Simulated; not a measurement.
# Si: one change and its effect

System: Si (I4/mmm, 4 atoms in the cell).
Method of run 1: DFT PBE, scalar-relativistic, plane waves, PAW, no spin polarisation.

The structure derives from a Materials Project entry. Text and figures count atoms from 1; the logs count them from 0 in places.

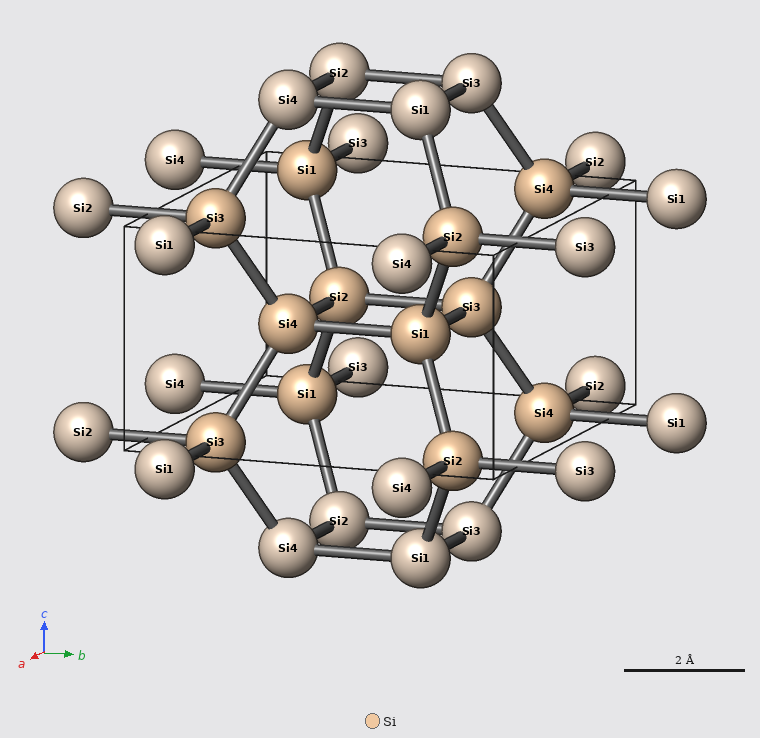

The input geometry (ball-and-stick view of the cell 2 times as large as that of the calculation, set on its symmetry axes, seen slightly off an axis; neighbours outside the cell are drawn fainter; atoms are numbered from 1 in the order of the input). Near neighbours in the crystal (not all of them lie inside the picture): Si has 4 Si at 2.34 to 2.38 Å.

Input, run 1:
```yaml
crystal:
  lattice:
    - [-3.32544429, 3.32544429, 1.92238566]
    - [3.32544429, -3.32544429, 1.92238566]
    - [3.32544429, 3.32544429, -1.92238566]
  atoms:
    - { symbol: Si, position: [0.17880106, 0.17880106, 0.35760212] }
    - { symbol: Si, position: [0.82119894, 0.82119894, 0.64239788] }
    - { symbol: Si, position: [0.17880106, 0.82119894, 0.0] }
    - { symbol: Si, position: [0.82119894, 0.17880106, 0.0] }
basis:
  ecutwfc: 420
kpoints:
  mp_grid: { grid: [10, 10, 10] }
hamiltonian:
  xc: pbe
scf:
  occupations: { method: gaussian, width: 0.03 }
output:
  forces: true
  stress: true
  eigenvalues: true
```

Hardware: 1 thread of an Arm (aarch64) CPU, shared host.

Output, shortened to warnings, some set-up lines, iterations and results (run 1):
```
Basis set: ecut = 420 eV, 1655 PW (Γ), exchange–correlation on 72×72×72 points (8 copies of the dense FFT grid, shifted against one another)
Symmetry: 16 space group operations
k-points: 102 of 1000
Initial density: superposition of atomic densities (neutral atoms: chi_scale 0, normalization atom), corrected by the library's trained network
[...]
SCF iter   1: F=—  HF=-2542.831173 eV  |F-HF|=—  |Δ(HF+E_count)|=         —  Δρ=1.55e-3  dr2=3.74e-3  ethr=1.77e-3  ⟨swp⟩=6.3  Hψ=9062  notcnv=0
SCF iter   2: F=—  HF=-2542.831205 eV  |F-HF|=—  |Δ(HF+E_count)|=   3.23e-5  Δρ=7.02e-4  dr2=4.06e-4  ethr=2.34e-5  ⟨swp⟩=2.1  Hψ=2980  notcnv=0
SCF iter   3: F=—  HF=-2542.831353 eV  |F-HF|=—  |Δ(HF+E_count)|=   1.48e-4  Δρ=2.94e-4  dr2=5.88e-5  ethr=2.53e-6  ⟨swp⟩=2.6  Hψ=2095  notcnv=0
SCF iter   4: F=—  HF=-2542.831450 eV  |F-HF|=—  |Δ(HF+E_count)|=   9.67e-5  Δρ=4.86e-5  dr2=1.52e-6  ethr=3.68e-7  ⟨swp⟩=2.1  Hψ=1978  notcnv=0
SCF iter   5: F=-2542.831454 eV  HF=-2542.831454 eV  |F-HF|=2.86e-8  |Δ(HF+E_count)|=   4.23e-6  Δρ=4.16e-6  dr2=2.00e-8  ethr=9.52e-9  ⟨swp⟩=2.0  Hψ=2027  notcnv=0
SCF iter   6: F=-2542.831454 eV  HF=-2542.831454 eV  |F-HF|=7.59e-10  |Δ(HF+E_count)|=   3.88e-8  Δρ=6.55e-7  dr2=2.69e-10  ethr=1.25e-10  ⟨swp⟩=2.2  Hψ=4552  notcnv=0
SCF 1 converged in 6 iterations: F = -2542.831454 eV  dr2 = 2.69e-10
SCF converged after 6 iterations
Free energy (F): -2542.831454 eV
Harris-Foulkes:  -2542.831454 eV  (|F-HF|=7.59e-10)
Internal energy: -2542.831454 eV  (E = F + TS)
E sigma→0 (E₀):  -2542.831454 eV
Fermi energy:    6.007184 eV
--- Per-component energies (eV) ---
  E_band       = 9.898213
  E_kinetic    = 160.961085
  E_local      = -138.706064  (includes V_loc(G=0)·N_el)
  E_nonlocal   = 103.908303
  E_hartree    = 40.040541
  E_xc         = -220.436611
  E_vxc        = -186.507877  (∫ρ·V_xc dr)
  E_paw        = -2051.067395  (= ΣΔE_a)
  E_vpaw       = -9.838364  (= ΣTr[D̂ρ^β])
  E_aug_tail   = 0.000025  (compensation charges beyond the density's cutoff)
  E_ewald      = -437.531341
  E_smearing   = -0.000000  (= −TS)
  E_closure    = 0.000000  (closes the sum)
  Σ components = -2542.831454   (vs F -2542.831454, Δ=0.00e0)
--- Forces (eV/Å), atoms counted from 1 ---
  atom   1  Si    -0.00593233    -0.00593233     0.00000000
  atom   2  Si     0.00593233     0.00593233     0.00000000
  atom   3  Si     0.00593233    -0.00593233    -0.00000000
  atom   4  Si    -0.00593233     0.00593233    -0.00000000
  max |Σ_I F_I| component: 3.82e-17 eV/Å
--- Stress (GPa, compression-positive) ---
        1.380774       0.000000       0.000000
        0.000000       1.380774       0.000000
        0.000000       0.000000       1.345352
  P = ⅓ Tr σ = 1.3690 GPa (13.690 kbar)
```

Run 2 used a changed input.

The two runs side by side:

| quantity | run 1 | run 2 |
| --- | --- | --- |
| outcome | converged | converged |
| free energy per atom (eV) | −635.7079 | −635.7079 |
| gap on the mesh (eV) | 0.36 | 0.26 |
| pressure (GPa) | 1.37 | 1.37 |
| largest force (eV/Å) | 0.008 | 0.008 |
| SCF iterations | 6 | 6 |
| irreducible k-points | 102 | 163 |
| plane waves at Γ | 1655 | 1655 |
| wall time (shared host) | 12 s | 18 s |

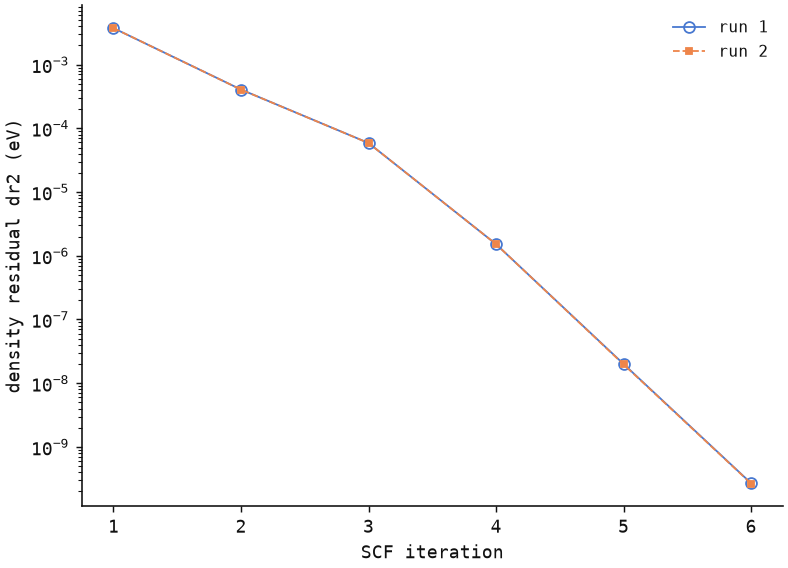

Convergence of the two runs: density residual dr2 against the SCF iteration. Run 1 takes 6 iterations in all, and run 2 takes 6.

Which change of the input explains these differences?

The change (lines with − go, lines with + come):
```diff
-  mp_grid: { grid: [10, 10, 10] }
+  mp_grid: { grid: [12, 12, 12] }
```

The free energy of run 2 is 0.06 meV per atom lower, which measures how much it depends on this numerical setting. The gap on the mesh goes from 0.36 to 0.26 eV. The number of SCF iterations is the same. The irreducible k-points go from 102 to 163.

Output, shortened to warnings, some set-up lines, iterations and results (run 2):
```
Basis set: ecut = 420 eV, 1655 PW (Γ), exchange–correlation on 72×72×72 points (8 copies of the dense FFT grid, shifted against one another)
Symmetry: 16 space group operations
k-points: 163 of 1728
Initial density: superposition of atomic densities (neutral atoms: chi_scale 0, normalization atom), corrected by the library's trained network
[...]
SCF iter   1: F=—  HF=-2542.831394 eV  |F-HF|=—  |Δ(HF+E_count)|=         —  Δρ=1.55e-3  dr2=3.74e-3  ethr=1.77e-3  ⟨swp⟩=6.3  Hψ=14519  notcnv=0
SCF iter   2: F=—  HF=-2542.831428 eV  |F-HF|=—  |Δ(HF+E_count)|=   3.39e-5  Δρ=7.01e-4  dr2=4.05e-4  ethr=2.33e-5  ⟨swp⟩=2.1  Hψ=4789  notcnv=0
SCF iter   3: F=—  HF=-2542.831578 eV  |F-HF|=—  |Δ(HF+E_count)|=   1.50e-4  Δρ=2.93e-4  dr2=5.87e-5  ethr=2.53e-6  ⟨swp⟩=2.6  Hψ=3352  notcnv=0
SCF iter   4: F=—  HF=-2542.831673 eV  |F-HF|=—  |Δ(HF+E_count)|=   9.49e-5  Δρ=4.86e-5  dr2=1.52e-6  ethr=3.67e-7  ⟨swp⟩=2.1  Hψ=3174  notcnv=0
SCF iter   5: F=-2542.831677 eV  HF=-2542.831677 eV  |F-HF|=2.82e-8  |Δ(HF+E_count)|=   4.22e-6  Δρ=4.13e-6  dr2=1.97e-8  ethr=9.52e-9  ⟨swp⟩=2.0  Hψ=3243  notcnv=0
SCF iter   6: F=-2542.831677 eV  HF=-2542.831677 eV  |F-HF|=7.55e-10  |Δ(HF+E_count)|=   3.82e-8  Δρ=6.49e-7  dr2=2.66e-10  ethr=1.23e-10  ⟨swp⟩=2.2  Hψ=7397  notcnv=0
SCF 1 converged in 6 iterations: F = -2542.831677 eV  dr2 = 2.66e-10
SCF converged after 6 iterations
Free energy (F): -2542.831677 eV
Harris-Foulkes:  -2542.831677 eV  (|F-HF|=7.55e-10)
Internal energy: -2542.831677 eV  (E = F + TS)
E sigma→0 (E₀):  -2542.831677 eV
Fermi energy:    5.959186 eV
--- Per-component energies (eV) ---
  E_band       = 9.896993
  E_kinetic    = 160.959517
  E_local      = -138.704447  (includes V_loc(G=0)·N_el)
  E_nonlocal   = 103.908597
  E_hartree    = 40.039444
  E_xc         = -220.436474
  E_vxc        = -186.507635  (∫ρ·V_xc dr)
  E_paw        = -2051.066998  (= ΣΔE_a)
  E_vpaw       = -9.837975  (= ΣTr[D̂ρ^β])
  E_aug_tail   = 0.000025  (compensation charges beyond the density's cutoff)
  E_ewald      = -437.531341
  E_smearing   = -0.000000  (= −TS)
  E_closure    = 0.000000  (closes the sum)
  Σ components = -2542.831677   (vs F -2542.831677, Δ=0.00e0)
--- Forces (eV/Å), atoms counted from 1 ---
  atom   1  Si    -0.00599943    -0.00599943     0.00000000
  atom   2  Si     0.00599943     0.00599943     0.00000000
  atom   3  Si     0.00599943    -0.00599943    -0.00000000
  atom   4  Si    -0.00599943     0.00599943    -0.00000000
  max |Σ_I F_I| component: 2.13e-17 eV/Å
--- Stress (GPa, compression-positive) ---
        1.381831       0.000000       0.000000
        0.000000       1.381831       0.000000
        0.000000       0.000000       1.341412
  P = ⅓ Tr σ = 1.3684 GPa (13.684 kbar)
```
